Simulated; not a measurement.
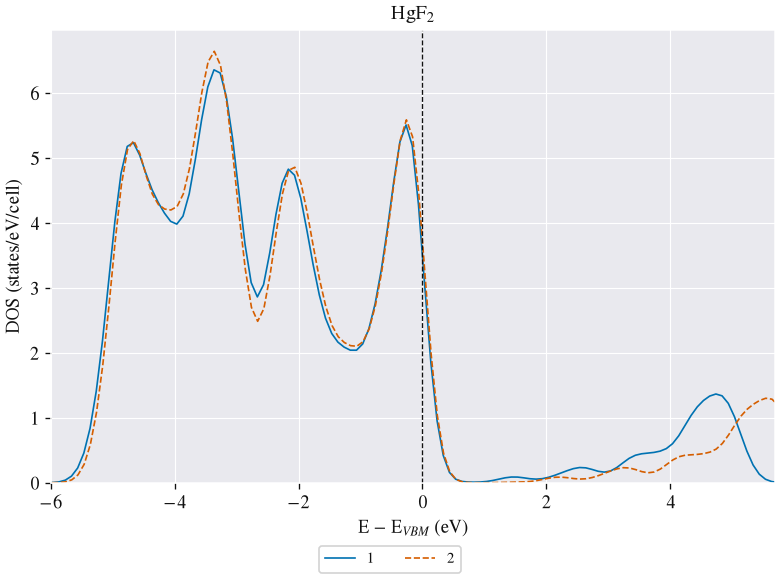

Total densities of states of fluorite-type HgF2, space group Fm-3m (No. 225), 3 atoms in the primitive cell (cubic a = 5.540 Å), by two methods on the same cell. The DOS curves are built from the levels of the k mesh with Gaussians 0.55 eV wide, which also blur the band edges; ripples of that width can come from the mesh. Each is counted from its own valence-band top.

Q: Which curve is which? The methods: r2SCAN, LDA.

A: 1 is LDA; 2 is r2SCAN. LDA gives a gap of 0.70 eV and r2SCAN gives a gap of 1.50 eV.

Settings. LDA: built-in PAW, no spin polarisation, no spin-orbit coupling, 8×8×8 k mesh, 420 eV cutoff, Fermi-Dirac smearing of 0.05 eV. r2SCAN: built-in PAW, no spin polarisation, no spin-orbit coupling, 8×8×8 k mesh, 500 eV cutoff, Fermi-Dirac smearing of 0.05 eV.

Gaps are the smallest over all k points computed. The cell is at 0 GPa in r2SCAN and −5 GPa in LDA. Spin-orbit coupling is left out, which matters for Hg. The PAW data sets were made with another functional. LDA, GGA and most meta-GGA functionals understate gaps.

Wall time of the runs with 3 atoms in the input: LDA band structure, 4.8 s on one thread of Intel Xeon at 2.3 GHz; r2SCAN band structure, 8.3 s on 2 threads of Arm Neoverse N1. This isn't a like-for-like benchmark. The hosts were shared with other jobs. The program was a development build.
